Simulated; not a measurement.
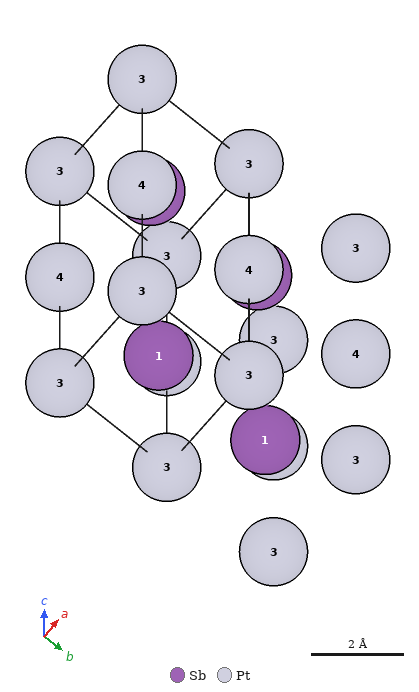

The starting point is a symmetric starting cell of SbPt. A spheres-only model of the cell of the calculation, repeated 1 × 2 × 1 with one cell outlined, seen from a free direction.

These are results of an electronic-structure code, DFT PBE, scalar-relativistic, plane waves, PAW, not measurements. Settings: plane-wave cutoff 420 eV; k-point mesh 12 × 12 × 8; occupations gaussian; smearing width 0.1 eV; no spin polarisation.

Now this is done to it. The cell is strained by +2.6 % along c and +1.1 % across it (volume +4.9 %) and the Pt atoms are displaced by 0.15 Å relative to the cell: Pt3 0.15 Å along +c. No relaxation follows. The starting cell wasn't computed here and needn't be at equilibrium, so the pressure needn't be due to the change alone.

Input
```yaml
crystal:
  lattice:
    - [4.175716947, 0.0, 0.0]
    - [-2.0878584735, 3.6162769551, 0.0]
    - [0.0, 0.0, 5.61465504]
  atoms:
    - { symbol: Sb, position: [0.3333333333, 0.6666666667, 0.25] }
    - { symbol: Sb, position: [0.6666666667, 0.3333333333, 0.75] }
    - { symbol: Pt, position: [0.0, 0.0, 0.0258445461] }
    - { symbol: Pt, position: [0.0, 0.0, 0.4741554539] }
basis:
  ecutwfc: 420
kpoints:
  mp_grid: { grid: [12, 12, 8] }
hamiltonian:
  xc: pbe
scf:
  occupations: { method: gaussian, width: 0.1 }
output:
  forces: true
  stress: true
  eigenvalues: true
```

Launched with:
```bash
dft run input.yaml --threads 1 --pin off --max-ram 1331MiB --backend cpu --events-out ev --progress --plain --runs-dir out
```

> Predict the response.

Near-neighbour distances before and after: Pt–Pt 2.736 → 2.517 to 3.098 Å, Pt–Sb 2.749 → 2.720 to 2.865 Å. The space group (tolerance 0.01 Å) goes from P6_3/mmc (No. 194) to P-6m2 (No. 187). The pressure is 5.1 GPa (not all of it need come from the change, since the unchanged cell can be under pressure at this level too). The principal stresses (compression positive) are 7.8 GPa along c and 3.8 GPa across it. The largest forces, 3.5 eV/Å, act on Pt3 and Pt4; on Pt3 it points along −c. The forces point straight back along the displacements (cosine −1.00).

The changed structure in the same view:

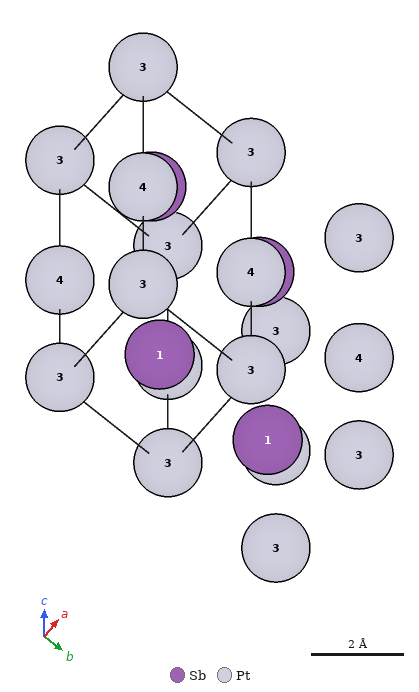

Timing: the PBE single point behind this (4 atoms in its input) took 49 s (wall time) on one thread (processor not recorded). The program was a development build.
